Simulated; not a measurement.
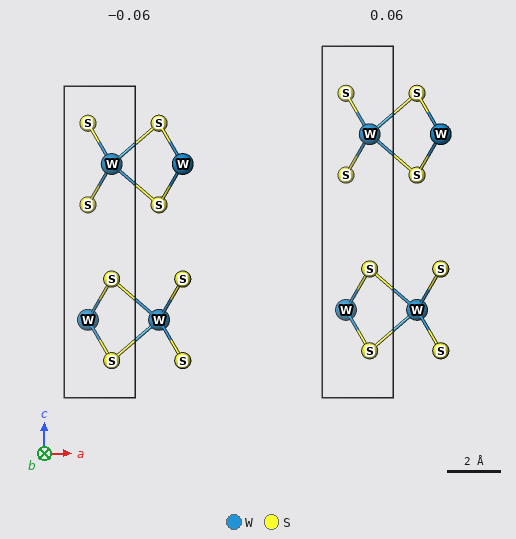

A crystal of WS₂ (set up in P6_3/mmc), under strain along c alone (the other axes held, atoms relaxed), with energies (extrapolated to zero smearing) counted from the relaxed crystal, which is the row at zero. The picture shows the first and the last member. A ball-and-stick model of the cell of the calculation, repeated 2 × 1 × 1 with one cell outlined, seen along the b axis.

Computed with an electronic-structure code: DFT PBEsol, scalar-relativistic, plane waves, PAW. Set-up: plane-wave cutoff 420 eV; k-point mesh 12 × 12 × 2; occupations gaussian; smearing width 0.02 eV; no spin polarisation; atoms relaxed in a fixed cell; force threshold 0.008 eV/Å.

```tsv
strain	energy (meV/atom)	a (Å)	c (Å)	band gap (eV)
−0.06	7.03	3.146	11.942	0.75
−0.04	?	?	?	?
−0.02	0.51	3.146	12.451	0.99
0.0	0.00	3.146	12.705	1.10
0.02	0.37	3.146	12.959	1.20
0.04	1.18	3.146	13.213	1.30
0.06	2.16	3.146	13.467	1.39
```

Q: Estimate the missing row from the others, and compare with the calculation.

A: A parabola through three neighbouring rows (−0.06, −0.02, 0.0) gives, with Lagrange weights, (0.3333)(7.03) + (1.0000)(0.51) + (−0.3333)(0.00) = 2.85 meV/atom. The calculation gives 2.54 meV/atom (a = 3.146 Å, c = 12.196 Å). The estimate is 0.31 meV/atom too high. For the gap a parabola through the rows −0.06, −0.02, 0.0 gives 0.87 eV, and the calculation 0.87 eV (semilocal gaps, lower than measured ones as a rule).

The whole series:

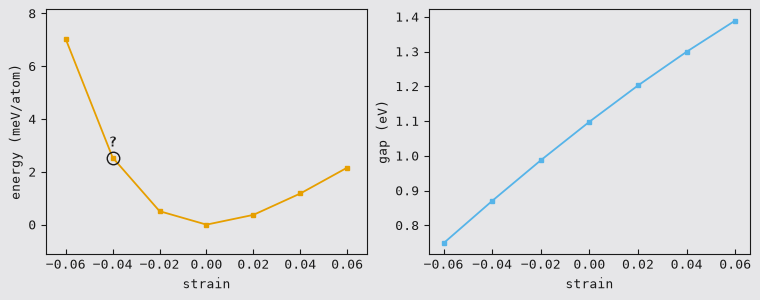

Each member starts from this one structure; whether another phase lies lower wasn't checked.

Limits of the set-up: layers or molecules are held without a dispersion correction, so any spacing between them is unreliable.

Wall times with 6 atoms in the input, where recorded: PBEsol single point, 15 s on one thread of Intel Xeon at 2.5 GHz (Skylake/Cascade Lake); PBEsol relaxation (6 runs), 23 to 29 s each on one thread of Intel Xeon at 2.7 GHz. Launch command: `dft run input.yaml --threads 1 --pin off --max-ram 2560MiB --backend cpu --events-out ev --progress --plain --runs-dir out`. This isn't a like-for-like benchmark. The hosts were shared with other jobs. The program was a development build.
